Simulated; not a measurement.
AlSi15C16: geometry relaxation (part 1 of 3)

AlSi15C16 (defect cell, 32 atoms in the cell), computed with DFT PBE, scalar-relativistic, plane waves, PAW, spin-polarised.

The structure derives from a Materials Project entry. It belongs to a series of runs on one base structure; here: Al_Si, charge +0, atoms relaxed at the host's cell.

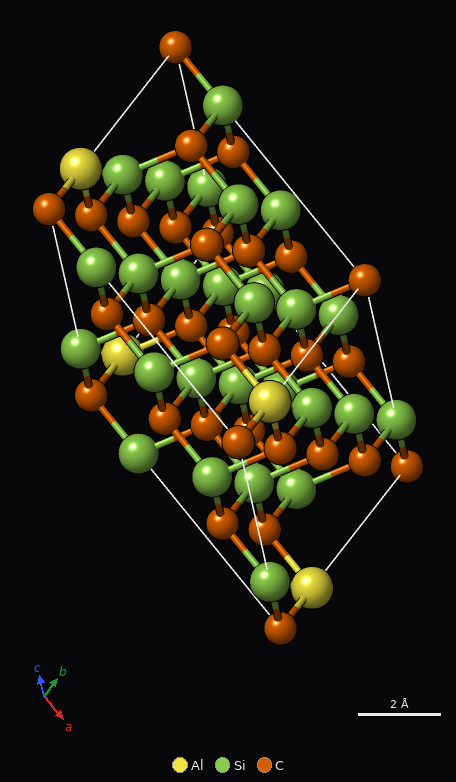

The input geometry (ball-and-stick view of the cell of the calculation, seen at an oblique angle). Near neighbours in the crystal (not all of them lie inside the picture): Al has 4 C at 1.90 Å; Si has 4 C at 1.90 Å; C has 1 Al at 1.90 Å and 3 Si at 1.90 Å; C has 4 Si at 1.90 Å.

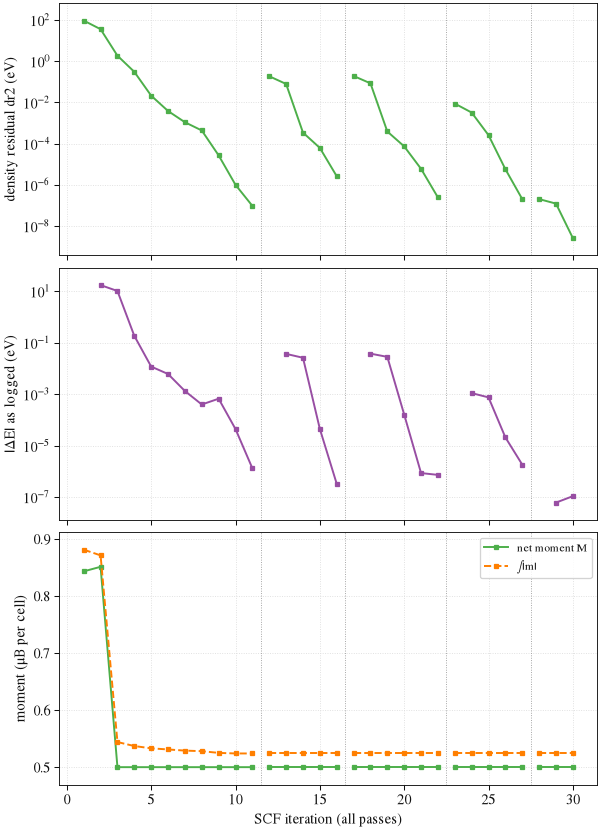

Convergence of the self-consistent field: density residual dr2, size of the energy change and magnetic moment against the SCF iteration. The dotted lines part the SCF passes of the relaxation: geometry steps, rejected trials and re-solves on a re-selected basis. The 5 passes take 3 to 11 iterations each, 30 in all. The net moment goes from 0.8 to 0.5 μB per cell.

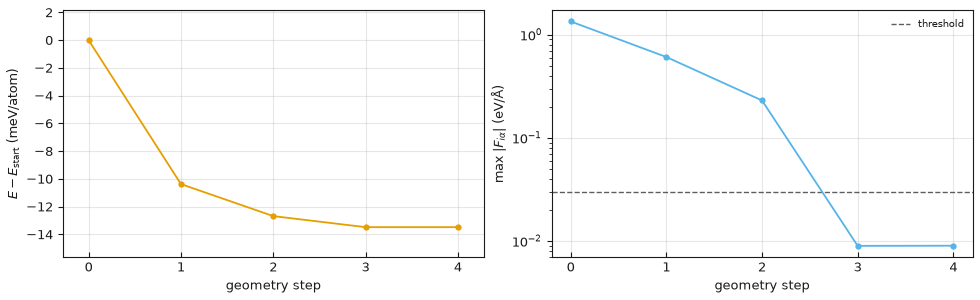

Progress of the relaxation, step by step (the first geometry is step 0 here and step 1 in the log).

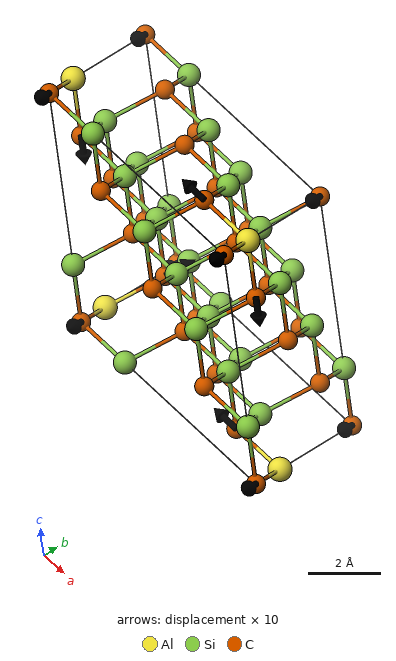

The starting structure with the displacements as black arrows, magnified 10 times (ball-and-stick view of the cell of the calculation, seen slightly off an axis). The largest moves, 0.098 Å, are those of C17, C30, C31 and C32. Largest moves by element: C 0.098 Å, Si 0.009 Å. Al stays in place. The lattice vectors keep their values. Distances before and after: Al1–C17 1.896 → 1.995 Å, Si10–C30 1.896 → 1.868 Å, Si12–C18 1.896 → 1.887 Å. Among the angles that change: Al1–C31–Si7 109.5° → 106.9°, Si7–C31–Si11 109.5° → 111.9°, C20–Si14–C30 109.5° → 107.1°. The energy falls by 13.5 meV per atom in 4 geometry steps. Largest force component: 1.3 eV/Å at the start, 0.009 eV/Å at the end. (Atoms are counted from 1 in the order of the input.)

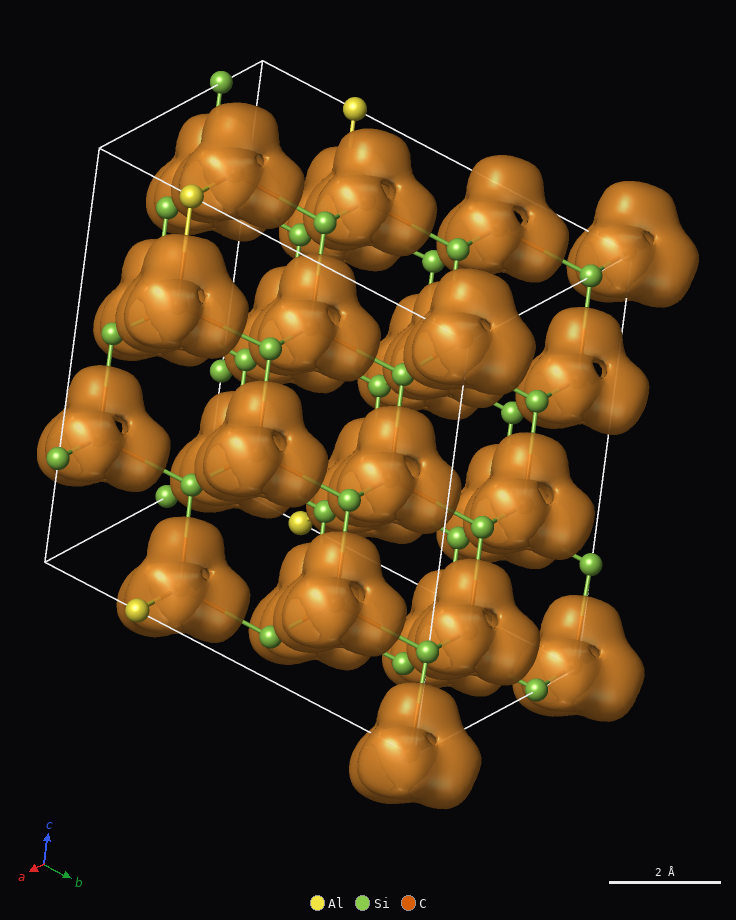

Isosurface of the ELF at 0.7 (orange), seen slightly off an axis. Core shells and regions of very low density are left out. Sticks mark near contacts. The outline is the calculation cell. Profiles from the grid: Si–C (1.87 Å): the ELF peaks at about 0.95 between the atoms (a shared electron pair). Al–C (1.99 Å): the ELF peaks at about 0.90 between the atoms (a polar covalent bond). In a PAW calculation such maps are meaningful between the atoms, not at the nuclei.

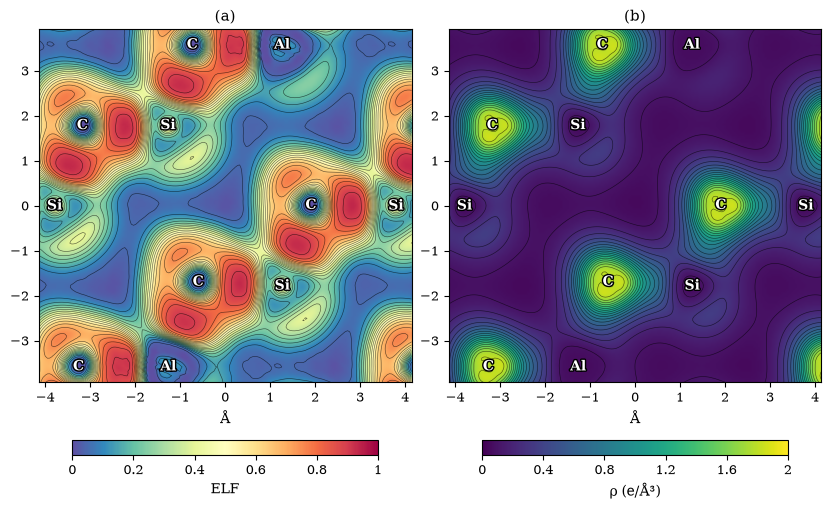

(a) electron localisation function; (b) valence electron density on the (011̄) plane of the calculation cell. Atoms in the plane: Al, Si and C. Si–C (1.89 Å): the density is about 0.88 e/Å³ at the midpoint; the ELF peaks at about 0.95 between the atoms (localised, shared-pair bonding). Away from the nuclei the density in this plane falls to 0.05 e/Å³ at its lowest.

The input that produced these results follows, with the program's output.

**Input**
```yaml
crystal:
  lattice:
    - [-4.3797259409, -4.3797259409, 4.3797259409]
    - [4.3797259409, 4.3797259409, 4.3797259409]
    - [-4.3797259409, 4.3797259409, -4.3797259409]
  atoms:
    - { symbol: Al, position: [0.0, 0.25, 0.0], spin: 0.2 }
    - { symbol: Si, position: [0.25, 0.25, 0.75] }
    - { symbol: Si, position: [0.0, 0.5, 0.75] }
    - { symbol: Si, position: [0.5, 0.25, 0.5] }
    - { symbol: Si, position: [0.25, 0.5, 0.5] }
    - { symbol: Si, position: [0.0, 0.75, 0.5] }
    - { symbol: Si, position: [0.75, 0.25, 0.25] }
    - { symbol: Si, position: [0.5, 0.5, 0.25] }
    - { symbol: Si, position: [0.25, 0.75, 0.25] }
    - { symbol: Si, position: [0.0, 0.0, 0.25] }
    - { symbol: Si, position: [0.75, 0.5, 0.0] }
    - { symbol: Si, position: [0.5, 0.75, 0.0] }
    - { symbol: Si, position: [0.25, 0.0, 0.0] }
    - { symbol: Si, position: [0.75, 0.75, 0.75] }
    - { symbol: Si, position: [0.5, 0.0, 0.75] }
    - { symbol: Si, position: [0.75, 0.0, 0.5] }
    - { symbol: C, position: [0.25, 0.5, 0.25], spin: 0.2 }
    - { symbol: C, position: [0.5, 0.5, 0.0] }
    - { symbol: C, position: [0.25, 0.75, 0.0] }
    - { symbol: C, position: [0.75, 0.5, 0.75] }
    - { symbol: C, position: [0.5, 0.75, 0.75] }
    - { symbol: C, position: [0.25, 0.0, 0.75] }
    - { symbol: C, position: [0.0, 0.5, 0.5] }
    - { symbol: C, position: [0.75, 0.75, 0.5] }
    - { symbol: C, position: [0.5, 0.0, 0.5] }
    - { symbol: C, position: [0.25, 0.25, 0.5] }
    - { symbol: C, position: [0.0, 0.75, 0.25] }
    - { symbol: C, position: [0.75, 0.0, 0.25] }
    - { symbol: C, position: [0.5, 0.25, 0.25] }
    - { symbol: C, position: [0.0, 0.0, 0.0], spin: 0.2 }
    - { symbol: C, position: [0.75, 0.25, 0.0], spin: 0.2 }
    - { symbol: C, position: [0.0, 0.25, 0.75], spin: 0.2 }
  host:
    lattice:
      - [0.0, 2.1898629705, 2.1898629705]
      - [2.1898629705, 0.0, 2.1898629705]
      - [2.1898629705, 2.1898629705, 0.0]
    atoms:
      - { symbol: Si, position: [0.25, 0.25, 0.25] }
      - { symbol: C, position: [0.0, 0.0, 0.0] }
basis:
  ecutwfc: 420
  xc_grid: 2
kpoints:
  mp_grid: { grid: [2, 2, 2], shift: [0.5, 0.5, 0.5] }
hamiltonian:
  xc: pbe
scf:
  occupations: { method: gaussian, width: 0.02 }
  lower_state_search: "off"
output:
  forces: true
  stress: false
  eigenvalues: true
  populations: true
  charged_corrections:
    defect_position: [0.0, 0.25, 0.0]
    epsilon: [[10.3875, 0.0, 0.0], [0.0, 10.3875, 0.0], [0.0, 0.0, 10.3875]]
  write_density: true
  write_potential: true
  elf: true
  volumetric_format: npy
magnetization:
  spin_polarized: true
relax:
  adjacent_minimum: "off"
  f_tol: 0.03
  max_steps: 40
```

Launch command:
```bash
dft run input.yaml --threads 8 --pin off --max-ram 16384MiB --backend cpu --events-out ev --progress --plain --runs-dir out
```

**Output**
```
Engine: dft, aarch64-unknown-linux-gnu
Pseudopotentials: kind: paw
Pseudopotential: Al, paw, valence charge 3, recommended cutoff 420 eV (normal), Al.paw
Pseudopotential: Si, paw, valence charge 4, recommended cutoff 420 eV (normal), Si.paw
Pseudopotential: C, paw, valence charge 4, recommended cutoff 420 eV (normal), C.paw
Functional definition: PBE
  parameter kappa = 0.804
  parameter beta = 0.06672455060314922
  exchange = pbe_x(kappa = kappa, mu = beta*pi^2/3)
  correlation = pbe_c(beta = beta)
Crystal: 32 atoms, lattice volume = 336.048 Å³
Basis set: ecut = 420 eV, 6603 PW (Γ), exchange–correlation on 108×108×108 points (8 copies of the dense FFT grid, shifted against one another)
Bands: 96, of which v1, the nominal top of the filled ones, is band 64 counted from 1 (63 counted from 0)
Symmetry: 24 space group operations
Space group: I-43m (ITA 217), of the structure as read, at distance tolerance 7.0e-5 Å
Magnetic group: BNS 217.78 (UNI 1580), of the structure as read, at distance tolerance 7.0e-5 Å
k-points: 2 of 8 (time reversal used)
Non-local potential: Al, projectors of the file, l = 0: 2, l = 1: 2, l = 2: 1
Non-local potential: Si, projectors of the file, l = 0: 2, l = 1: 2, l = 2: 2
Non-local potential: C, projectors of the file, l = 0: 2, l = 1: 2, l = 2: 1
PAW form: soft (Blöchl's): semilocal exchange-correlation on the pseudo side does not see the compensation charge
PAW one-centre angular grid: Al, 110 points (default); XC on 64 Gauss nodes
PAW one-centre angular grid: Si, 110 points (default); XC on 64 Gauss nodes
PAW one-centre angular grid: C, 110 points (default); XC on 64 Gauss nodes
Initial density: superposition of atomic densities (chi_scale 0.1, normalization cell, long waves kept (reshape's long-wave potential 0.06 eV rms))
Starting moments: Σ|m| = 1 μB on 5 of 32 sites
Initial wavefunctions: pseudopotential atomic-orbital guess
Functional: x = pbe(κ = 0.804, μ = 0.2195149727645171), c = pbe(β = 0.06672455060314922)
SCF iter   1: F=—  HF=-14121.767816 eV  |F-HF|=—  |Δ(HF+E_count)|=         —  Δρ=7.44e-2 (↑7.44e-2 ↓7.40e-2)  dr2=9.40e1  dr2_m=3.90e-2  M=0.843 μB ∫|m|=0.881 μB  β_m=0.30  ethr=3.10e-3  ⟨swp⟩=6.5  Hψ=1791  notcnv=0  defer=6
preconditioner: auto → Kerker (q_TF=auto, 2.320 Å⁻¹)  [metal: Δε(μ)=0.007 eV  Ē_g=12.718 eV  σ=0.020 eV  W_gap=0.20  n_scr=78 (ndim 8)  ℏωp=22.8 eV  f_vac=0.000  D(μ)=65.82/eV (n_scr^D=1204)]
spin=Collinear: Kerker preconditioning applied to the charge; magnetization (m = ρ↑ − ρ↓) channel mixes plain (no charge-response kernel on spin).
SCF iter   2: F=—  HF=-14104.345651 eV  |F-HF|=—  |Δ(HF+E_count)|=    1.74e1  Δρ=4.60e-2 (↑4.60e-2 ↓4.53e-2)  dr2=3.59e1  dr2_m=8.56e-3  M=0.851 μB ∫|m|=0.871 μB  β_m=0.30  ethr=3.10e-3  ⟨swp⟩=3.0  Hψ=768  notcnv=0  defer=88
preconditioner: auto → Resta (q_TF=auto, 2.320 Å⁻¹)  ε∞=4.4  [insulator: Δε(μ)=0.100 eV  Ē_g=12.355 eV  σ=0.020 eV  W_gap=0.90  n_scr=78 (ndim 8)  ℏωp=22.8 eV  f_vac=0.000  D(μ)=33.44/eV (n_scr^D=428)  ε∞_Penn≈4.4]
spin=Collinear: Resta preconditioning applied to the charge; magnetization (m = ρ↑ − ρ↓) channel mixes plain (no charge-response kernel on spin).
SCF iter   3: F=—  HF=-14094.045399 eV  |F-HF|=—  |Δ(HF+E_count)|=    1.03e1  Δρ=1.46e-2 (↑1.46e-2 ↓1.44e-2)  dr2=1.86e0  dr2_m=6.96e-3  M=0.500 μB ∫|m|=0.544 μB  β_m=0.30  ethr=3.10e-3  ⟨swp⟩=4.0  Hψ=706  notcnv=0  defer=88
SCF iter   4: F=—  HF=-14093.859331 eV  |F-HF|=—  |Δ(HF+E_count)|=   1.86e-1  Δρ=6.32e-3 (↑6.32e-3 ↓5.81e-3)  dr2=3.06e-1  dr2_m=3.61e-3  M=0.500 μB ∫|m|=0.537 μB  β_m=0.30  ethr=1.46e-3  ⟨swp⟩=2.0  Hψ=478  notcnv=0  defer=88
SCF iter   5: F=—  HF=-14093.871205 eV  |F-HF|=—  |Δ(HF+E_count)|=   1.19e-2  Δρ=1.62e-3 (↑1.62e-3 ↓1.45e-3)  dr2=2.14e-2  dr2_m=1.87e-3  M=0.500 μB ∫|m|=0.533 μB  β_m=0.30  ethr=2.41e-4  ⟨swp⟩=3.0  Hψ=592  notcnv=0  defer=88
SCF iter   6: F=—  HF=-14093.877338 eV  |F-HF|=—  |Δ(HF+E_count)|=   6.13e-3  Δρ=8.98e-4 (↑8.21e-4 ↓8.98e-4)  dr2=3.85e-3  dr2_m=1.07e-3  M=0.500 μB ∫|m|=0.531 μB  β_m=0.30  ethr=1.69e-5  ⟨swp⟩=2.0  Hψ=588  notcnv=0  defer=88
SCF iter   7: F=—  HF=-14093.878680 eV  |F-HF|=—  |Δ(HF+E_count)|=   1.34e-3  Δρ=6.43e-4 (↑4.50e-4 ↓6.43e-4)  dr2=1.10e-3  dr2_m=6.03e-4  M=0.500 μB ∫|m|=0.529 μB  β_m=0.30  ethr=3.03e-6  ⟨swp⟩=2.0  Hψ=485  notcnv=0  defer=88
Mixer restart at iter 7: flushing history
spin-set hold released at iteration 7 (site moments contracting): the magnetisation degrees of freedom join the quasi-Newton model from the next iteration; the mixer history was flushed
SCF iter   8: F=—  HF=-14093.879081 eV  |F-HF|=—  |Δ(HF+E_count)|=   4.01e-4  Δρ=4.48e-4 (↑3.61e-4 ↓4.48e-4)  dr2=4.38e-4  dr2_m=3.44e-4  M=0.500 μB ∫|m|=0.528 μB  β_m=0.63  ethr=8.67e-7  ⟨swp⟩=1.5  Hψ=340  notcnv=0  defer=88
SCF iter   9: F=—  HF=-14093.879752 eV  |F-HF|=—  |Δ(HF+E_count)|=   6.72e-4  Δρ=9.98e-5 (↑7.50e-5 ↓9.98e-5)  dr2=2.71e-5  dr2_m=1.60e-5  M=0.500 μB ∫|m|=0.525 μB  β_m=0.70  ethr=3.45e-7  ⟨swp⟩=2.0  Hψ=549  notcnv=0  defer=88
iter 10 did not close the SCF: its close was put off for a magnetic moment that had not settled (scf_convergence_deferred on its scf_iter line)
SCF iter  10: F=-14093.879798 eV  HF=-14093.879797 eV  |F-HF|=1.00e-6  |Δ(HF+E_count)|=   4.45e-5  Δρ=1.52e-5 (↑1.52e-5 ↓1.20e-5)  dr2=1.01e-6  dr2_m=3.63e-7  M=0.500 μB ∫|m|=0.524 μB  β_m=0.81  ethr=1.77e-8  ⟨swp⟩=20.0  Hψ=3668  notcnv=0
SCF iter  11: F=-14093.879798 eV  HF=-14093.879798 eV  |F-HF|=7.01e-9  |Δ(HF+E_count)|=   1.33e-6  Δρ=3.94e-6 (↑3.94e-6 ↓3.44e-6)  dr2=9.61e-8  dr2_m=1.28e-8  M=0.500 μB ∫|m|=0.524 μB  ethr=7.97e-10  ⟨swp⟩=7.5  Hψ=2314  notcnv=0
SCF 1 converged in 11 iterations: F = -14093.879798 eV  dr2 = 9.61e-8
  greatest PAW one-centre occupation: 0.654 electrons in one spin orbital (limit 2), on the C atom at site 31 (counted from 0), in its partial waves of l = 0
relax step   1: F+E_penalty+E_count = -14093.87979805 eV  Δ(F+E_penalty+E_count) = +0.000e0 eV  max|allowed force component| = 1.343e0 eV/Å  Δτ_max = 0.0000 Å  (11 SCF iters, dr2 threshold 2.25e-5 eV, accepted)
Initial density: handed on by an earlier stage of this run
Starting moments: Σ|m| = 1 μB on 5 of 32 sites; this step starts from the density that it was given
Initial wavefunctions: those handed on with the density
iter 1 solved again at ethr=1.42e-4 eV; its pass at ethr=3.10e-3 eV (dr2=1.81e-1 eV) is discarded
```

Run time: the PBE relaxation behind this (32 atoms in its input) needed 19 s of wall time on 8 threads of Arm Neoverse V1, with a peak memory of 0.95 GiB. The machine was shared, and the program was a development build.
